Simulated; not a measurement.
# SrZn$_{15}$Se$_{16}$ (cell with a defect): what the fields show

Input file:

```
crystal:
  lattice:
    - [5.7317610629, -5.7317610629, 5.7317610629]
    - [-5.7317610629, 5.7317610629, 5.7317610629]
    - [-5.7317610629, -5.7317610629, -5.7317610629]
  atoms:
    - { symbol: Sr, position: [0.25, 0.75, 0.0] }
    - { symbol: Zn, position: [0.5, 0.75, 0.75] }
    - { symbol: Zn, position: [0.75, 0.75, 0.5] }
    - { symbol: Zn, position: [0.0, 0.0, 1.0] }
    - { symbol: Zn, position: [0.25, 0.0, 0.75] }
    - { symbol: Zn, position: [0.0, 0.75, 0.25] }
    - { symbol: Zn, position: [0.75, 0.25, 0.0] }
    - { symbol: Zn, position: [0.5, 0.0, 0.5] }
    - { symbol: Zn, position: [0.75, 0.0, 0.25] }
    - { symbol: Zn, position: [0.0, 0.25, 0.75] }
    - { symbol: Zn, position: [0.5, 0.5, 0.0] }
    - { symbol: Zn, position: [0.25, 0.25, 0.5] }
    - { symbol: Zn, position: [0.75, 0.5, 0.75] }
    - { symbol: Zn, position: [0.5, 0.25, 0.25] }
    - { symbol: Zn, position: [0.0, 0.5, 0.5] }
    - { symbol: Zn, position: [0.25, 0.5, 0.25] }
    - { symbol: Se, position: [0.25, 0.0, 0.0] }
    - { symbol: Se, position: [0.5, 0.0, 0.75] }
    - { symbol: Se, position: [0.75, 0.0, 0.5] }
    - { symbol: Se, position: [0.0, 0.25, 0.0] }
    - { symbol: Se, position: [0.25, 0.25, 0.75] }
    - { symbol: Se, position: [0.0, 0.0, 0.25] }
    - { symbol: Se, position: [0.75, 0.5, 0.0] }
    - { symbol: Se, position: [0.5, 0.25, 0.5] }
    - { symbol: Se, position: [0.75, 0.25, 0.25] }
    - { symbol: Se, position: [0.0, 0.5, 0.75] }
    - { symbol: Se, position: [0.5, 0.75, 0.0] }
    - { symbol: Se, position: [0.25, 0.5, 0.5] }
    - { symbol: Se, position: [0.75, 0.75, 0.75] }
    - { symbol: Se, position: [0.5, 0.5, 0.25] }
    - { symbol: Se, position: [0.0, 0.75, 0.5] }
    - { symbol: Se, position: [0.25, 0.75, 0.25] }
  host:
    lattice:
      - [0.0, 2.8658805314, 2.8658805314]
      - [2.8658805314, 0.0, 2.8658805314]
      - [2.8658805314, 2.8658805314, 0.0]
    atoms:
      - { symbol: Zn, position: [0.0, 0.0, 0.0] }
      - { symbol: Se, position: [0.75, 0.75, 0.75] }
basis:
  ecutwfc: 420
  xc_grid: 2
kpoints:
  mp_grid: { grid: [2, 2, 2], shift: [0.5, 0.5, 0.5] }
hamiltonian:
  xc: pbe
scf:
  occupations: { method: gaussian, width: 0.02 }
output:
  forces: true
  stress: false
  eigenvalues: true
  charged_corrections: { defect_position: [0.25, 0.75, 0.0] }
  write_density: true
  write_potential: true
  elf: true
  volumetric_format: npy
relax:
  adjacent_minimum: "off"
  f_tol: 0.03
  max_steps: 40
```

Run with:

```sh
dft run input.yaml --threads 8 --pin off --max-ram 16384MiB --backend cpu --events-out ev --progress --plain --runs-dir out
```

The fields are those of the relaxed geometry.

Theory: DFT PBE, scalar-relativistic, plane waves, PAW.

Core electrons are frozen (PAW), and the valence fields are smoothed inside the atomic spheres.

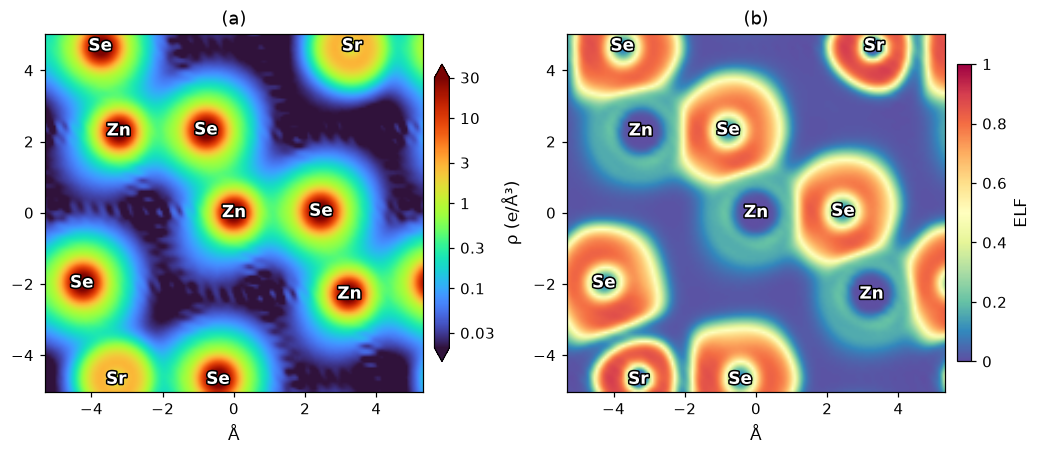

Figure 1. (a) valence electron density; (b) electron localisation function on the (010) plane of the calculation cell.

**What do the fields say about this system?**

Atoms in the plane: Sr, Zn and Se. Zn–Se (2.44 Å): ρ is about 0.47 e/Å³ halfway, with its minimum of 0.41 e/Å³ about 1.1 Å from Zn; the ELF is about 0.55 at the midpoint. Sr–Se (2.87 Å): the density is about 0.27 e/Å³ at the midpoint; the ELF is about 0.30 at the midpoint: a closed-shell, largely ionic contact. The density dies away to nearly zero in the voids. The features right at Sr lie inside the PAW spheres, where the map follows smoothed inner orbitals and isn't to be read closely.

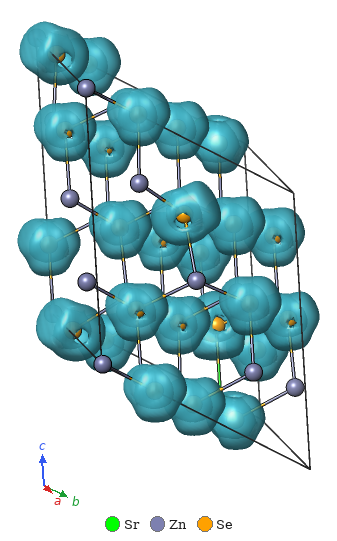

Figure 2. Isosurface of the electron localisation function at 0.75 (cyan), seen slightly off an axis. Core shells and regions of very low density are left out. Sticks mark near contacts.

**Where are the electrons localised?**

The ELF exceeds this value in 16 regions wrapped around Se (the valence shell of each), counted in one cell of 32 atoms. Any copies at cell faces, edges or corners count once.

**Does the calculation make it a metal, or give it a gap?**

It is gapped, with a Kohn–Sham gap of 2.9 eV at the computed k-points, an upper bound to the gap of this method.

Run time: the PBE relaxation behind this (32 atoms in its input) took 54 s of wall time on 8 threads of Arm Neoverse V1, with a peak memory of 2.3 GiB. The machine was shared with other jobs. The program was a development build.
